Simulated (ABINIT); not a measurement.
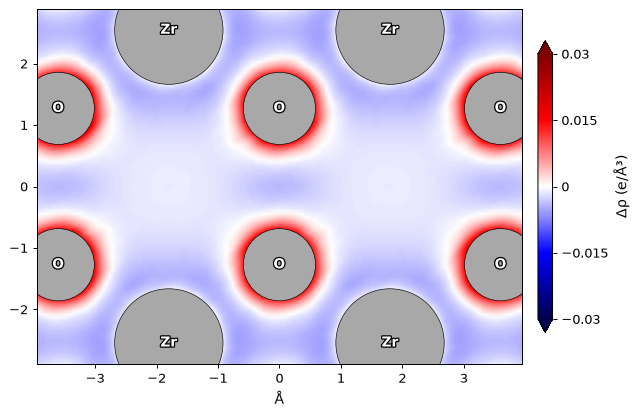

ZrO₂. Difference of the valence pseudo-densities of two functionals at the same geometry, on the (11̄0) plane of the calculation cell: REVPBE less AM05.

Both computed with ABINIT (plane waves, PAW), on the same k-point mesh. Grey discs cover the atomic cores.

> Where does the change of functional move the electrons?

Against AM05, REVPBE gives less density around Zr (−0.005 e/Å³ on average at 1.2 Å from the nucleus) and more density around O (+0.004 e/Å³ on average at 0.7 Å from the nucleus).

Of two timed runs behind this (inputs of 3 atoms), the shorter needed 63 s of wall time and the longer 67 s, on one thread of Arm Neoverse V1. The hosts were shared, so the times are rough.
